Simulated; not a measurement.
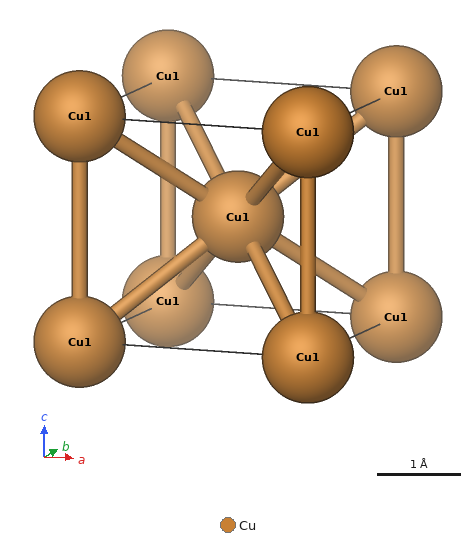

Figure 1. The structure of run A (ball-and-stick view of the cell 2 times as large as that of the calculation, set on its symmetry axes, seen slightly off an axis; atoms are numbered from 1 in the order of the input).

**Mending a geometry relaxation on Cu**

System: Cu (I4/mmm, 1 atom in the cell, total charge +6).
Method of run A: DFT, PBE, plane waves, PAW, no spin polarisation.

The structure derives from a Materials Project entry. Some settings of this run were made unusual or wrong on purpose. Text and figures count atoms from 1; the logs count them from 0 in places.

### The input, run A
```yaml
crystal:
  lattice:
    - [-1.4901404036, 1.4901404036, 1.3932165499]
    - [1.4901404036, -1.4901404036, 1.3932165499]
    - [1.4901404036, 1.4901404036, -1.3932165499]
  atoms:
    - { symbol: Cu, position: [0.0, 0.0, 0.0] }
basis:
  ecutwfc: 420
kpoints:
  mp_grid: { grid: [20, 20, 20] }
hamiltonian:
  xc: pbe
scf:
  occupations: { method: gaussian, width: 0.1 }
  max_iter: 50
output:
  forces: true
  eigenvalues: true
  stress: true
relax:
  adjacent_minimum: "off"
  f_tol: 0.01
  max_steps: 30
  cell: { stress_tol: 0.1, fix: [volume] }
total_charge: 6
```

Launched with:
```bash
dft run input.yaml --threads 1 --pin off --max-ram 2560MiB --backend cpu --events-out ev --progress --plain --runs-dir out
```

Hardware: 1 thread of AMD EPYC (Zen 5), 64 GiB of memory available, shared host.

### Output, shortened to warnings, some set-up lines, iterations and results (run A)
```
Basis set: ecut = 420 eV, 241 PW (Γ), exchange–correlation on 36×36×36 points (8 copies of the dense FFT grid, shifted against one another)
Symmetry: 16 space group operations
k-points: 641 of 8000
Initial density: superposition of atomic densities (neutral atoms scaled as one to the charged cell's electrons: chi_scale 0, normalization atom), corrected by the library's trained network
[...]
SCF iter   1: F=—  HF=-6649.517892 eV  |F-HF|=—  |Δ(HF+E_count)|=         —  Δρ=9.45e-1  dr2=5.29e1  ethr=1.77e-3  ⟨swp⟩=5.7  Hψ=53960  notcnv=0
SCF iter   2: F=—  HF=-6644.392859 eV  |F-HF|=—  |Δ(HF+E_count)|=    5.13e0  Δρ=5.12e-1  dr2=1.33e1  ethr=1.77e-3  ⟨swp⟩=5.4  Hψ=26021  notcnv=0
SCF iter   3: F=—  HF=-6673.988073 eV  |F-HF|=—  |Δ(HF+E_count)|=    2.96e1  Δρ=5.00e-1  dr2=7.26e0  ethr=1.77e-3  ⟨swp⟩=5.3  Hψ=23086  notcnv=0
SCF iter   4: F=—  HF=-6667.109235 eV  |F-HF|=—  |Δ(HF+E_count)|=    6.88e0  Δρ=3.75e-1  dr2=3.99e0  ethr=1.77e-3  ⟨swp⟩=4.6  Hψ=22297  notcnv=0  defer=7
SCF iter   5: F=—  HF=-6670.284685 eV  |F-HF|=—  |Δ(HF+E_count)|=    3.18e0  Δρ=4.17e-1  dr2=4.96e0  ethr=1.77e-3  ⟨swp⟩=5.2  Hψ=17646  notcnv=0  defer=1
[... 152 lines ...]
SCF iter   3: F=—  HF=-6662.333581 eV  |F-HF|=—  |Δ(HF+E_count)|=   3.86e-4  Δρ=3.02e-6  dr2=2.79e-10  ethr=3.11e-8  ⟨swp⟩=2.1  Hψ=12196  notcnv=0
SCF iter   4: F=—  HF=-6662.333582 eV  |F-HF|=—  |Δ(HF+E_count)|=   3.03e-7  Δρ=8.35e-7  dr2=1.51e-11  ethr=1.00e-12  ⟨swp⟩=6.0  Hψ=38147  notcnv=0
SCF iter   5: F=-6662.333582 eV  HF=-6662.333582 eV  |F-HF|=2.73e-12  |Δ(HF+E_count)|=  1.46e-11  Δρ=1.53e-7  dr2=7.64e-13  ethr=1.00e-12  ⟨swp⟩=3.7  Hψ=22290  notcnv=0
SCF 12 converged in 5 iterations: F = -6662.333582 eV  dr2 = 7.64e-13
relax step  12: F+E_penalty+E_count = -6662.33358172 eV  Δ(F+E_penalty+E_count) = -4.639e-5 eV  max|allowed force component| = 0.000e0 eV/Å  Δτ_max = 0.0000 Å  P = -213.688 …
basis re-selected at this cell: Δ(F+E_penalty+E_count) = -4.639e-5 eV, ΔP = +0.000 GPa vs the last step (what re-selecting the basis moved, of the pressure what is left beyond the Pulay correction that the steps carried, after the strain that the cell walked since its last selection, with what the …
SCF converged after 5 iterations
Free energy (F): -6662.333582 eV
Harris-Foulkes:  -6662.333582 eV  (|F-HF|=2.73e-12)
Internal energy: -6662.133348 eV  (E = F + TS)
E sigma→0 (E₀):  -6662.233465 eV
Entropy (-TS):   -0.200234 eV (-200.234 meV/atom)
Fermi energy:    -13.138878 eV
--- Per-component energies (eV) ---
  E_band       = -820.681029
  E_kinetic    = 200.905680
  E_local      = -3474.482654  (includes V_loc(G=0)·N_el)
  E_nonlocal   = 116.448692
  E_hartree    = 1271.198522
  E_xc         = -51.178819
  E_vxc        = -65.034844  (∫ρ·V_xc dr)
  E_paw        = -1479.253634  (= ΣΔE_a)
  E_vpaw       = -140.915125  (= ΣTr[D̂ρ^β])
  E_aug_tail   = 0.000204  (compensation charges beyond the density's cutoff)
  E_ewald      = -3245.771340
  E_smearing   = -0.200234  (= −TS)
  E_closure    = 0.000000  (closes the sum)
  E_deformation_potential = 129.907552  (in the stress; not in F)
  Σ components = -6662.333582   (vs F -6662.333582, Δ=0.00e0)
--- Forces (eV/Å), atoms counted from 1 ---
  atom   1  Cu     0.00000000     0.00000000     0.00000000
  max |Σ_I F_I| component: 0.00e0 eV/Å
--- Stress (GPa, compression-positive) ---
     -213.736221      -0.000000       0.000000
       -0.000000    -213.736221       0.000000
        0.000000       0.000000    -213.592867
  P = ⅓ Tr σ = -213.6884 GPa (-2136.884 kbar)
--- Relaxed structure (8 steps of the walk, 8 accepted, 4 SCFs on fresh bases) ---
  F+E_penalty+E_count = -6662.33358172 eV   max|allowed force component| = 0.000e0 eV/Å   (the final SCF, on the basis selected at the relaxed cell)
  cell:  # Å, volume = 12.3747 Å³
    - [-1.4574104809668136, 1.4574104809668136, 1.456495772896821]
    - [1.4574104809668136, -1.4574104809668136, 1.456495772896821]
    - [1.4574104809668136, 1.4574104809668136, -1.456495772896821]
  atoms:
    - { symbol: Cu, position: [0.0, 0.0, 0.0] }
```

> What should be changed in this input?

A setting was made wrong on purpose: a charge that the system can't hold (`total_charge`). So large a charge makes the cell unphysical, and its energy depends on the uniform background. The run converged all the same; its numbers are those of the faulty input and shouldn't be used.

A run of the same system that converges differs from this input as follows (lines with − go, lines with + come):
```diff
-  max_iter: 50
-total_charge: 6
```

### Output, shortened to warnings, some set-up lines, iterations and results (run B)
```
Basis set: ecut = 420 eV, 241 PW (Γ), exchange–correlation on 36×36×36 points (8 copies of the dense FFT grid, shifted against one another)
Symmetry: 16 space group operations
k-points: 641 of 8000
Initial density: superposition of atomic densities (neutral atoms: chi_scale 0, normalization atom), corrected by the library's trained network
[...]
SCF iter   1: F=—  HF=-6625.132905 eV  |F-HF|=—  |Δ(HF+E_count)|=         —  Δρ=9.96e-4  dr2=3.98e-5  ethr=1.77e-3  ⟨swp⟩=5.4  Hψ=44821  notcnv=0
SCF iter   2: F=—  HF=-6625.133012 eV  |F-HF|=—  |Δ(HF+E_count)|=   1.07e-4  Δρ=3.67e-4  dr2=3.19e-6  ethr=2.09e-7  ⟨swp⟩=2.4  Hψ=20919  notcnv=0
SCF iter   3: F=—  HF=-6625.133022 eV  |F-HF|=—  |Δ(HF+E_count)|=   1.02e-5  Δρ=2.03e-4  dr2=9.06e-7  ethr=1.68e-8  ⟨swp⟩=2.0  Hψ=12097  notcnv=0
SCF iter   4: F=-6625.133026 eV  HF=-6625.133026 eV  |F-HF|=4.38e-7  |Δ(HF+E_count)|=   3.91e-6  Δρ=6.47e-5  dr2=8.61e-8  ethr=4.77e-9  ⟨swp⟩=2.0  Hψ=11423  notcnv=0
SCF iter   5: F=-6625.133026 eV  HF=-6625.133026 eV  |F-HF|=1.42e-8  |Δ(HF+E_count)|=   4.46e-7  Δρ=1.20e-5  dr2=2.97e-9  ethr=4.53e-10  ⟨swp⟩=2.0  Hψ=12181  notcnv=0
[... 6 lines ...]
SCF iter   4: F=-6625.133026 eV  HF=-6625.133026 eV  |F-HF|=9.09e-13  |Δ(HF+E_count)|=  7.28e-12  Δρ=3.56e-8  dr2=5.14e-14  ethr=1.00e-12  ⟨swp⟩=1.0  Hψ=8974  notcnv=0
SCF iter   5: F=-6625.133026 eV  HF=-6625.133026 eV  |F-HF|=0.00e0  |Δ(HF+E_count)|=    0.00e0  Δρ=5.73e-9  dr2=2.42e-15  ethr=1.00e-12  ⟨swp⟩=1.0  Hψ=8974  notcnv=0
SCF iter   6: F=-6625.133026 eV  HF=-6625.133026 eV  |F-HF|=1.82e-12  |Δ(HF+E_count)|=  1.82e-12  Δρ=7.94e-10  dr2=4.38e-17  ethr=1.00e-12  ⟨swp⟩=1.0  Hψ=20568  notcnv=0
SCF 2 converged in 6 iterations: F = -6625.133026 eV  dr2 = 4.38e-17
relax step   2: F+E_penalty+E_count = -6625.13302627 eV  Δ(F+E_penalty+E_count) = -7.276e-12 eV  max|allowed force component| = 0.000e0 eV/Å  Δτ_max = 0.0000 Å  P = -3.833 …
basis re-selected at this cell: Δ(F+E_penalty+E_count) = -7.276e-12 eV, ΔP = -0.000 GPa vs the last step (what re-selecting the basis moved, of the pressure what is left beyond the Pulay correction that the steps carried, after the strain that the cell walked since its last selection, with what the …
SCF converged after 6 iterations
Free energy (F): -6625.133026 eV
Harris-Foulkes:  -6625.133026 eV  (|F-HF|=1.82e-12)
Internal energy: -6625.130680 eV  (E = F + TS)
E sigma→0 (E₀):  -6625.131853 eV
Entropy (-TS):   -0.002346 eV (-2.346 meV/atom)
Fermi energy:    15.784697 eV
--- Per-component energies (eV) ---
  E_band       = -375.678133
  E_kinetic    = 299.402273
  E_local      = -4136.364582  (includes V_loc(G=0)·N_el)
  E_nonlocal   = 390.476225
  E_hartree    = 1819.461231
  E_xc         = -89.167485
  E_vxc        = -115.040208  (∫ρ·V_xc dr)
  E_paw        = -1663.537309  (= ΣΔE_a)
  E_vpaw       = -453.074600  (= ΣTr[D̂ρ^β])
  E_aug_tail   = 0.000298  (compensation charges beyond the density's cutoff)
  E_ewald      = -3245.401331
  E_smearing   = -0.002346  (= −TS)
  E_closure    = 0.000000  (closes the sum)
  Σ components = -6625.133026   (vs F -6625.133026, Δ=0.00e0)
--- Forces (eV/Å), atoms counted from 1 ---
  atom   1  Cu    -0.00000000     0.00000000    -0.00000000
  max |Σ_I F_I| component: 4.93e-32 eV/Å
--- Stress (GPa, compression-positive) ---
       -3.785667       0.000000       0.000000
        0.000000      -3.785667       0.000000
        0.000000       0.000000      -3.926325
  P = ⅓ Tr σ = -3.8326 GPa (-38.326 kbar)
--- Relaxed structure (1 steps of the walk, 1 accepted, 1 SCFs on fresh bases) ---
  F+E_penalty+E_count = -6625.13302627 eV   max|allowed force component| = 0.000e0 eV/Å   (the final SCF, on the basis selected at the relaxed cell)
  cell:  # Å, volume = 12.3747 Å³
    - [-1.4901404036, 1.4901404036, 1.3932165499]
    - [1.4901404036, -1.4901404036, 1.3932165499]
    - [1.4901404036, 1.4901404036, -1.3932165499]
  atoms:
    - { symbol: Cu, position: [0.0, 0.0, 0.0] }
```

### The two runs side by side

| quantity | run A | run B |
| --- | --- | --- |
| outcome | converged | converged |
| free energy per atom (eV) | −6662.3336 | −6625.1330 |
| energy per atom, smearing taken to zero (eV) | −6662.2335 | −6625.1319 |
| gap on the mesh (eV) | 0.00 | 0.00 |
| pressure (GPa) | −213.69 | −3.83 |
| largest force (eV/Å) | 0.000 | 0.000 |
| SCF iterations | – | 12 |
| irreducible k-points | 641 | 641 |
| wall time (shared host) | 38 s | 5.1 s |

The total energies belong to different systems, so their difference says nothing on which is more stable or more accurate. The pressure goes from −213.69 to −3.83 GPa. A charged cell is computed with a uniform neutralising background, so its energy and pressure depend on the cell and aren't those of a real crystal. On the same kind of shared host run B took about 0.13 times as long.
